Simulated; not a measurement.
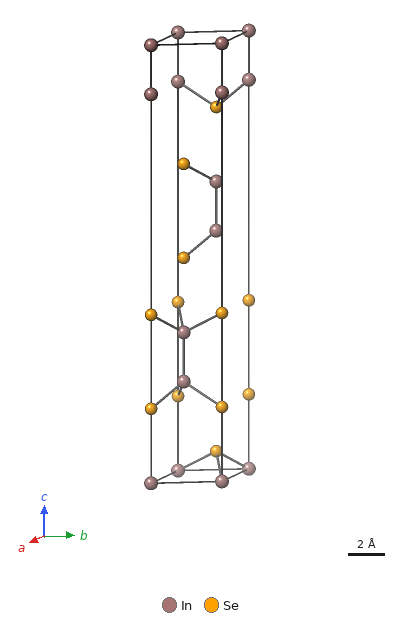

Figure 1. The structure (ball-and-stick view of the cell 3 times as large as that of the calculation, set on its symmetry axes, seen slightly off an axis).

# Run report: InSe, band-structure calculation (part 1 of 2)

The run: band-structure calculation of InSe (R3m, 4 atoms in the cell). Method and program: DFT, PBE, PAW with the program's default frozen-core files, scalar-relativistic, no spin polarisation.

The structure derives from an entry of the Crystallography Open Database. It belongs to a series of runs on one base structure; here: PAW files in place of LAPW.

Log
```
basis.fft_grid_basis auto: the FFT boxes are laid along the combinations [[1, -1, 0], [0, 1, 0], [0, -1, 1]] of the cell's own vectors, 4.000, 8.631 and 4.000 Å long. The dense box has 27×60×27 points. Along the cell's own vectors, as sized, it would have 60×60×60, 4.94 times as many. Of the 6 symmetry operations that the crystal satisfies within crystal.symmetry.tolerance (time reversal apart; of a slab, those that keep its plane) the dense box along the cell's own vectors carries 6, and the one as laid loses 4 of those. basis.fft_grid_basis: typed keeps the cell's own vectors: state it where this run's energies or levels are differenced outside the engine with another run's, or held beside a run that keeps those vectors. Those combinations have planes normal to reciprocal vector 3, as the cell's own vectors have. Each planar average written beside output.write_density, output.write_potential has a row for each plane of the box: 27. The volumetric files lie along those combinations, not along the cell's own vectors: a cube or XSF file states them, and fields.json those of NumPy files.
In: output.efg is read without spin–orbit coupling, which moves field gradients at and beside such atoms by some per cent and up to a factor of two; PAW files take it under magnetization.noncollinear and magnetization.spin_orbit
Engine: dft, aarch64-unknown-linux-gnu
Pseudopotentials: kind: paw
Pseudopotential: In, paw, valence charge 13, recommended cutoff 420 eV (normal), In.paw
Pseudopotential: Se, paw, valence charge 16, recommended cutoff 420 eV (normal), Se.paw
Functional definition: PBE
  parameter kappa = 0.804
  parameter beta = 0.06672455060314922
  exchange = pbe_x(kappa = kappa, mu = beta*pi^2/3)
  correlation = pbe_c(beta = beta)
Crystal: 4 atoms, lattice volume = 115.239 Å³
Basis set: ecut = 420 eV, 2283 PW (Γ), FFT grids on a1−a2, a2, −a2+a3, exchange–correlation on 54×120×54 points (8 copies of the dense FFT grid, shifted against one another)
Bands: 35, of which v1, the nominal top of the filled ones, is band 29 counted from 1 (28 counted from 0)
Symmetry: 6 space group operations
Space group: R3m (ITA 160), of the structure as read, at distance tolerance 4.9e-5 Å
k-points: 44 of 343 (time reversal used)
Non-local potential: In, projectors of the file, l = 0: 2, l = 1: 2, l = 2: 2, l = 3: 2
Non-local potential: Se, projectors of the file, l = 0: 2, l = 1: 2, l = 2: 3, l = 3: 1
PAW form: soft (Blöchl's): semilocal exchange-correlation on the pseudo side does not see the compensation charge
PAW one-centre angular grid: In, 590 points (default); XC on 64 Gauss nodes
PAW one-centre angular grid: Se, 590 points (default); XC on 64 Gauss nodes
Initial density: superposition of atomic densities (neutral atoms: chi_scale 0, normalization atom), corrected by the library's trained network
Initial wavefunctions: pseudopotential atomic-orbital guess
Functional: x = pbe(κ = 0.804, μ = 0.2195149727645171), c = pbe(β = 0.06672455060314922)
SCF iter   1: F=—  HF=-22135.855499 eV  |F-HF|=—  |Δ(HF+E_count)|=         —  Δρ=1.69e-3  dr2=9.31e-3  ethr=1.77e-3  ⟨swp⟩=7.0  Hψ=6432  notcnv=0
preconditioner: auto → Resta (q_TF=auto, 2.433 Å⁻¹)  ε∞=3.3  [insulator: Δε(μ)=0.741 eV  Ē_g=14.003 eV  σ=0.010 eV  W_gap=1.00  n_scr=30 (ndim 8)  ℏωp=21.3 eV  f_vac=0.077  D(μ)=0.00/eV (n_scr^D=0)  ε∞_Penn≈3.3]
SCF iter   2: F=—  HF=-22135.851599 eV  |F-HF|=—  |Δ(HF+E_count)|=   3.90e-3  Δρ=7.76e-4  dr2=5.89e-4  ethr=1.61e-5  ⟨swp⟩=3.0  Hψ=2998  notcnv=0  defer=52
SCF iter   3: F=—  HF=-22135.851643 eV  |F-HF|=—  |Δ(HF+E_count)|=   4.42e-5  Δρ=3.70e-4  dr2=1.44e-4  ethr=1.02e-6  ⟨swp⟩=2.0  Hψ=2524  notcnv=0  defer=52
SCF iter   4: F=—  HF=-22135.851731 eV  |F-HF|=—  |Δ(HF+E_count)|=   8.76e-5  Δρ=1.33e-4  dr2=2.38e-5  ethr=2.49e-7  ⟨swp⟩=2.0  Hψ=1949  notcnv=0  defer=52
SCF iter   5: F=—  HF=-22135.851744 eV  |F-HF|=—  |Δ(HF+E_count)|=   1.34e-5  Δρ=2.63e-5  dr2=1.29e-6  ethr=4.10e-8  ⟨swp⟩=3.0  Hψ=2324  notcnv=0  defer=52
SCF iter   6: F=-22135.851746 eV  HF=-22135.851746 eV  |F-HF|=2.18e-8  |Δ(HF+E_count)|=   1.31e-6  Δρ=4.73e-6  dr2=3.82e-8  ethr=1.72e-10  ⟨swp⟩=11.2  Hψ=11137  notcnv=0
SCF 1 converged in 6 iterations: F = -22135.851746 eV  dr2 = 3.82e-8
  greatest PAW one-centre occupation: 1.000 electrons in one spin orbital (limit 2), on the Se atom at site 3 (counted from 0), in its partial waves of l = 2
NSCF: frozen V_eff on 113 k-points
SCF converged after 6 iterations
Free energy (F): -22135.851746 eV
Harris-Foulkes:  -22135.851746 eV  (|F-HF|=2.18e-8)
Internal energy: -22135.851746 eV  (E = F + TS)
E sigma→0 (E₀):  -22135.851746 eV
Fermi energy:    7.711060 eV
--- Per-component energies (eV) ---
  E_band       = -902.173999
  E_kinetic    = 723.537918
  E_local      = -7839.676648  (includes V_loc(G=0)·N_el)
  E_nonlocal   = -457.108335
  E_hartree    = 3617.634331
  E_xc         = -639.137200
  E_vxc        = -395.066322  (∫ρ·V_xc dr)
  E_paw        = -12132.663644  (= ΣΔE_a)
  E_vpaw       = -169.127498  (= ΣTr[D̂ρ^β])
  E_aug_tail   = -0.001151  (compensation charges beyond the density's cutoff)
  E_ewald      = -5408.437017
  E_smearing   = -0.000000  (= −TS)
  E_closure    = -0.000000  (closes the sum)
  Σ components = -22135.851746   (vs F -22135.851746, Δ=0.00e0)
--- Forces (eV/Å), atoms counted from 1 ---
  atom   1  In     0.00000000     0.00000000     0.21594457
  atom   2  In     0.00000000     0.00000000    -0.21229184
  atom   3  Se     0.00000000     0.00000000    -0.16562846
  atom   4  Se     0.00000000    -0.00000000     0.16195495
  max |Σ_I F_I| component: 2.08e-5 eV/Å
--- Stress (GPa, compression-positive) ---
        3.131688       0.000000      -0.000000
        0.000000       3.131688      -0.000000
        0.000000      -0.000000       2.432008
  P = ⅓ Tr σ = 2.8985 GPa (28.985 kbar)
--- PAW observables at the nuclei: V_zz in 10²¹ V/m², potentials from the cell's mean, atoms counted from 1 ---
  atom   1  In V_zz =   -10.678174   η = 0.0000   by run symmetry: allowed
            electrostatic potential = -7936.176385 V   contact ρ = 1133018.566181 e/Å³
  atom   2  In V_zz =   -10.703518   η = 0.0000   by run symmetry: allowed
            electrostatic potential = -7936.177664 V   contact ρ = 1133018.544766 e/Å³
  atom   3  Se V_zz =    -6.009123   η = 0.0000   by run symmetry: allowed
            electrostatic potential = -4710.146681 V   contact ρ = 262887.183995 e/Å³
  atom   4  Se V_zz =    -6.413702   η = 0.0000   by run symmetry: allowed
            electrostatic potential = -4710.144136 V   contact ρ = 262886.992600 e/Å³
--- Band table (eV; the first three rows and the last of 44) ---
  k-point 0: bands = ["-39.9975", "-39.9975", "-39.9956", "-39.9956", "-39.9705", "-39.9705", "-39.9699", "-39.9699", "-39.9603", "-39.9602", "-7.3326", "-7.1508", "-7.1508", "-7.0712", "-7.0712", "-7.0553", "-7.0553", "-6.8804", "-6.8804", "-6.8691", "-6.1211", "-5.6587", "1.1050", "4.0719", "5.8989", "6.1445", "6.1445", "6.2765", "6.2765", "9.2652", "9.5964", "11.8539", "11.8539", "12.6147", "12.9631"]
  k-point 1: bands = ["-39.9975", "-39.9974", "-39.9956", "-39.9956", "-39.9705", "-39.9705", "-39.9700", "-39.9699", "-39.9603", "-39.9602", "-7.3383", "-7.2222", "-7.1518", "-7.1472", "-7.0607", "-7.0567", "-7.0454", "-6.9176", "-6.8822", "-6.8060", "-5.8937", "-5.4730", "1.2553", "3.6749", "4.9766", "5.7464", "5.8938", "6.0689", "6.3746", "9.5990", "10.3080", "11.1231", "12.0345", "12.1777", "13.0898"]
  k-point 2: bands = ["-39.9975", "-39.9973", "-39.9956", "-39.9955", "-39.9705", "-39.9705", "-39.9700", "-39.9699", "-39.9602", "-39.9602", "-7.4064", "-7.2847", "-7.2708", "-7.1445", "-7.0729", "-7.0243", "-7.0172", "-6.9365", "-6.8856", "-6.7516", "-5.3842", "-5.0499", "1.4491", "2.7302", "3.7297", "5.4427", "5.4492", "5.6286", "6.3991", "9.2466", "9.5978", "11.3738", "11.7817", "12.2414", "13.9251"]
  k-point 43: bands = ["-39.9975", "-39.9974", "-39.9956", "-39.9956", "-39.9705", "-39.9705", "-39.9700", "-39.9699", "-39.9603", "-39.9602", "-7.3365", "-7.2128", "-7.1645", "-7.1475", "-7.0607", "-7.0566", "-7.0454", "-6.9221", "-6.8820", "-6.8059", "-5.7697", "-5.6082", "1.5453", "3.1852", "5.0775", "5.2800", "5.8189", "6.1549", "7.3327", "8.9794", "10.3298", "11.1948", "11.9234", "12.2914", "13.5478"]
--- Löwdin populations: 4 sites ---
  site symbol       q [e]
     0     In     12.7694
     1     In     12.7687
     2     Se     16.1807
     3     Se     16.1749
  spilling = 0.001833 (of n_electrons = 58.000000)
--- Bader charges: 4 sites ---
  site symbol  charge [e]  shift [e]
     0     In      0.6918     0.0018
     1     In      0.6910     0.0018
     2     Se     -0.6911     0.0018
     3     Se     -0.6917     0.0018
  estimated error of the sums over rays = 3.2e-4 e
```

File bader_charges.tsv
```
# site	symbol	x_ang	y_ang	z_ang	partial_charge_e	electrons	volume_ang3	relative_density_drop	shared_charge_e	partial_wave_shift_e
# quadrature_error_electrons = 3.2e-4
0	In	0.0000	0.0000	0.0000	0.69177	48.30823	24.86	-	0.69177	0.00181
1	In	0.0000	0.0000	2.7994	0.69099	48.30901	24.98	-	0.69099	0.00181
2	Se	0.0000	0.0000	15.3567	-0.69107	34.69107	32.82	-	-0.69107	0.00181
3	Se	0.0000	0.0000	20.7085	-0.69168	34.69168	32.58	-	-0.69168	0.00181
```

File dos.tsv
```
# E-E_F[eV]	g_bin_mean(E)[states/eV]	N(E)
# format = dft-dos/2
# fermi_ev = 7.711060
# fermi_mp_grid = 7 7 7
# fermi_mp_shift = 0 0 0
# g_bin_mean(E): the states in a bin one row spacing wide, centred on E, divided by that spacing. States that the method places at a single energy (under output.dos.method: tetrahedron, those of a tetrahedron whose four corners have one energy) are counted whole in the row whose bin holds that energy (on the edge of two bins, in the lower row). The sum of g_bin_mean over a run of rows, times the row spacing, is the number of states from half a spacing under the first of them to half a spacing over the last (a plain sum, not the trapezoid rule).
-14.000000	0.000000e0	4.000000e1
-13.800000	8.618900e-2	4.000039e1
-13.600000	7.041218e-1	4.007692e1
-13.400000	1.155995e0	4.024820e1
-13.200000	1.886782e0	4.057345e1
-13.000000	2.258324e0	4.098062e1
-12.800000	2.865652e0	4.148533e1
-12.600000	4.877069e0	4.220698e1
-12.400000	5.713490e0	4.343446e1
-12.200000	4.523777e-1	4.400000e1
-12.000000	0.000000e0	4.400000e1
-11.800000	0.000000e0	4.400000e1
-11.600000	0.000000e0	4.400000e1
-11.400000	0.000000e0	4.400000e1
-11.200000	0.000000e0	4.400000e1
-11.000000	0.000000e0	4.400000e1
-10.800000	0.000000e0	4.400000e1
-10.600000	0.000000e0	4.400000e1
-10.400000	0.000000e0	4.400000e1
-10.200000	0.000000e0	4.400000e1
-10.000000	0.000000e0	4.400000e1
-9.800000	0.000000e0	4.400000e1
-9.600000	0.000000e0	4.400000e1
-9.400000	0.000000e0	4.400000e1
-9.200000	0.000000e0	4.400000e1
-9.000000	0.000000e0	4.400000e1
-8.800000	0.000000e0	4.400000e1
-8.600000	0.000000e0	4.400000e1
-8.400000	0.000000e0	4.400000e1
-8.200000	0.000000e0	4.400000e1
-8.000000	0.000000e0	4.400000e1
-7.800000	0.000000e0	4.400000e1
-7.600000	0.000000e0	4.400000e1
-7.400000	0.000000e0	4.400000e1
-7.200000	0.000000e0	4.400000e1
-7.000000	0.000000e0	4.400000e1
-6.800000	0.000000e0	4.400000e1
-6.600000	2.224902e0	4.402765e1
-6.400000	4.952973e0	4.499238e1
-6.200000	2.822125e0	4.593622e1
-6.000000	1.638525e-2	4.600000e1
-5.800000	2.764758e0	4.617950e1
-5.600000	1.845530e0	4.675904e1
-5.400000	1.023779e0	4.704341e1
-5.200000	7.972787e-1	4.721131e1
-5.000000	7.362112e-1	4.736474e1
-4.800000	7.247034e-1	4.750708e1
-4.600000	9.695675e-1	4.766304e1
-4.400000	5.855341e-1	4.784500e1
-4.200000	3.169108e-1	4.792827e1
-4.000000	2.662873e0	4.812919e1
-3.800000	3.584214e0	4.883358e1
-3.600000	2.620753e0	4.947650e1
-3.400000	1.659593e0	4.991873e1
-3.200000	2.784701e0	5.027270e1
-3.000000	4.031973e0	5.100937e1
-2.800000	4.265353e0	5.189680e1
-2.600000	4.079458e0	5.268071e1
-2.400000	5.067600e0	5.352794e1
-2.200000	4.372259e0	5.457852e1
-2.000000	2.883661e0	5.529655e1
-1.800000	3.984622e0	5.596107e1
```

Timing: a run of the calculation behind this (4 atoms in its input) took 65 s of wall time on one thread of Arm Neoverse V2, with a peak memory of 0.53 GiB. The command was `dft run input.yaml --threads 1 --pin off --max-ram 4096MiB --backend cpu --events-out ev --progress --plain --runs-dir out`. The host was shared, so the time is rough. The program was a development build.
